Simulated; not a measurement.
System: Ti, space group P6_3/mmc (No. 194).

Starting cell:
```xyz
2
Lattice="2.9500 0.0000 0.0000 -1.4750 2.5548 0.0000 0.0000 0.0000 4.6860" Properties=species:S:1:pos:R:3 pbc="T T T"
Ti    0.0000    1.7032    1.1715
Ti    1.4750    0.8516    3.5145
```

Input of one of the runs behind the figure:
```
crystal:
  lattice:
    - [2.9499978604, 0.0, 0.0]
    - [-1.4749989302, 2.5547730882, 0.0]
    - [0.0, 0.0, 4.686]
  atoms:
    - { symbol: Ti, position: [0.3333333333, 0.6666666667, 0.25] }
    - { symbol: Ti, position: [0.6666666667, 0.3333333333, 0.75] }
kpoints:
  mp_grid: { grid: [13, 13, 7] }
  band_path:
    path:
      - [0.0, 0.0, 0.0]
      - [0.5, 0.0, 0.0]
      - [0.3333333333, 0.3333333333, 0.0]
      - [0.0, 0.0, 0.0]
      - [0.0, 0.0, 0.5]
      - [0.5, 0.0, 0.5]
      - [0.3333333333, 0.3333333333, 0.5]
      - [0.0, 0.0, 0.5]
      - [0.5, 0.0, 0.5]
    npoints: 8
scf:
  occupations: { method: fermi_dirac, width: 0.08 }
hamiltonian:
  xc: pbe
  pseudopotentials: { kind: all_electron, lapw: { basis_error: 0.0005 } }
output:
  forces: true
  stress: true
  eigenvalues: true
  populations: true
  dos: { projected: true, de: 0.2, e_range: [-14, 8] }
```

Calculation: periodic Kohn-Sham DFT of a crystal at fixed atoms, scaled to the stated factor times the given cell; pressure positive in compression, energy less spherical unpolarised free atoms. Level: PBE.

method all-electron LAPW; relativity scalar; k mesh 13×13×7; occupations Fermi–Dirac; smearing width 0.08 eV; basis error target 0.5 (meV/atom); nucleus Gaussian.

V(given) is 17.66 Å³/atom.

Describe the result: the energy less free atoms and pressure against V/V(given). The V/V(given) takes the values 0.941, 0.970, 1.000, 1.030, 1.060.

A third-order Birch–Murnaghan fit gives V0 = 17.40 Å³/atom, B0 = 111 GPa and B′ = 3.4. The energy less free atoms is −6.7074 eV/atom at V/V(given) 0.941 and −6.6901 eV/atom at 1.060; the lowest computed point is at V/V(given) 1.000 (−6.7197 eV/atom). The pressure falls from 5.7 GPa at V/V(given) 0.941 to −7.1 GPa at 1.060, and changes sign near 0.986.

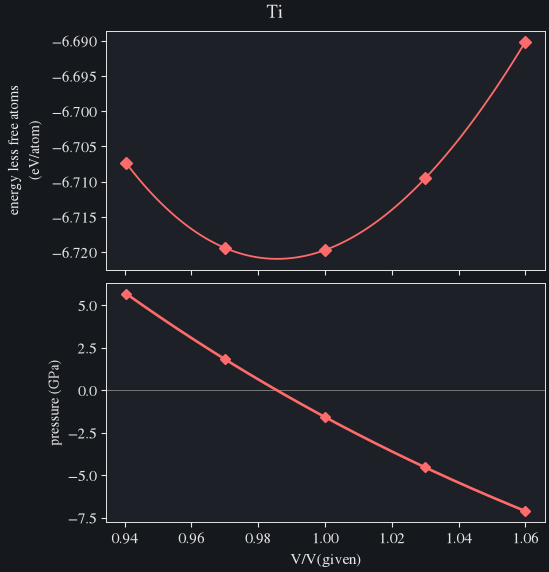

Caveats: the atomic fractions, and in a volume scan the shape, are frozen while scaling, which makes layered, chain and framework solids too stiff.

Cost: 5 timed runs behind this (inputs of 2 atoms) took 11 to 16 s of wall time each (median 11 s), on one thread (processor not recorded). The program was a development build.
